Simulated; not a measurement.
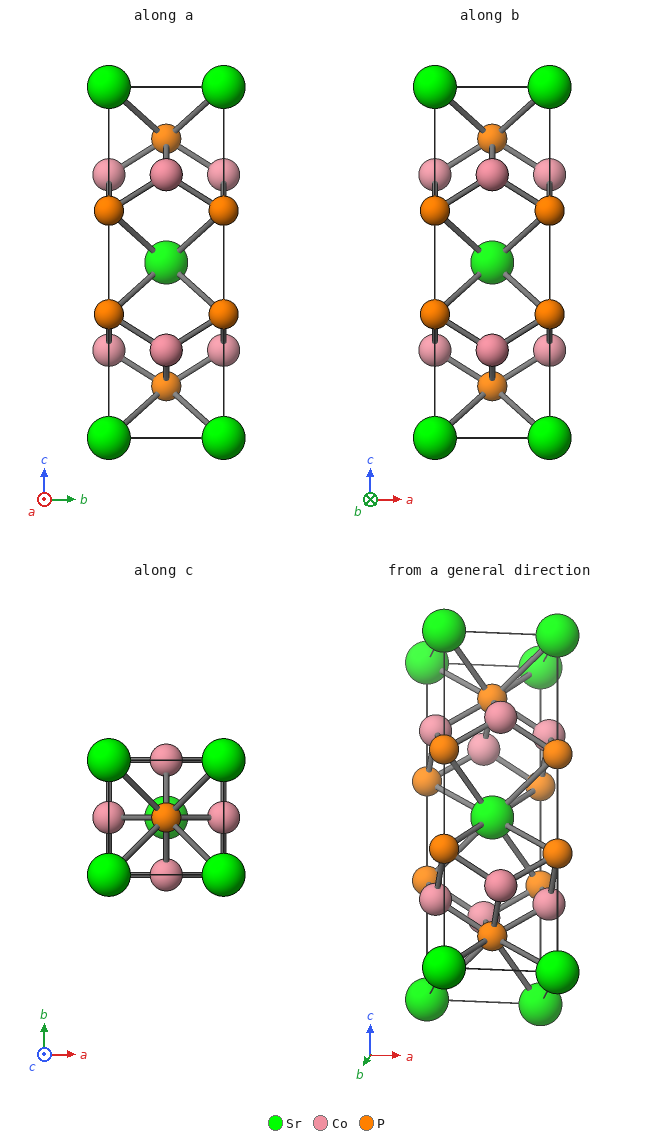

Ball-and-stick model, viewed along the a axis, along the b axis, along the c axis and from a general direction. The wireframe shows the conventional unit cell.

Edges and angles: a = 3.794 Å, b = 3.794 Å, c = 11.610 Å, α = 90.00°, β = 90.00°, γ = 90.00°.

A stick is drawn for Co–P up to 2.82 Å, P–Sr up to 3.93 Å (cut-off distances).

Question: Determine the stoichiometry.

Answer: SrCo2P2. The cell holds 2 Sr, 4 Co, 4 P, counting shared atoms by their share.

Question: Which Bravais lattice does it have?

Answer: Body-centred tetragonal.

Question: How far does the bonding extend?

Answer: With all bonds counted the structure is a three-dimensional framework. Leaving out the bonds to Sr, what remains is CoP layers parallel to (001).

The structure was taken from a structure as deposited in the Crystallography Open Database. Earlier steps of the study may have refined or changed the cell and positions. A calculation with the program used it as input.

At this level of theory the cell isn't at rest (force components up to 1.4 eV/Å), so its distances can differ from those at equilibrium, the more so the softer the solid.

Run time: the PBE single point behind this (5 atoms in its input) took 6 s of wall time on one thread (processor not recorded). The command was `dft run input.yaml --threads 1 --pin off --max-ram 1331MiB --backend cpu --events-out ev --progress --plain --runs-dir out`. The program was a development build.
